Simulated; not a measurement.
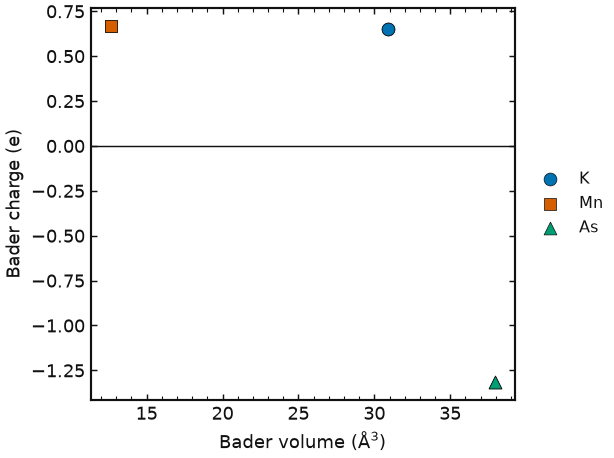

Bader charges of the atoms (positive: electrons lost), against the volumes of their basins.

Calculation on KMnAs, space group P4/nmm, 6 atoms in the cell.

Computed with an electronic-structure code: DFT r2SCAN, scalar-relativistic, plane waves, PAW, spin-polarised, 8×8×6 k mesh, 500 eV cutoff, Gaussian smearing of 0.1 eV.

Question: What are the charges by element?

Answer: The Bader charges are Mn +0.67 e, K +0.65 e and As −1.31 e. Summed over the cell, Mn gives up most (1.3 e) and As takes most (2.6 e).

Question: Which atoms take the most room?

Answer: As has the largest basins, 38.0 Å³ on average, and Mn the smallest, 12.6 Å³.

The run may have settled in a state above the lowest, so this need not be the ground state. The atoms aren't at rest in this cell (largest force 0.9 eV/Å), so the relaxed material can differ.

The r2SCAN single point behind this (6 atoms in its input) took 4 min of wall time on 2 threads of Arm Neoverse V2, with a peak memory of 1.7 GiB. The host was shared with other jobs. The program was a development build.
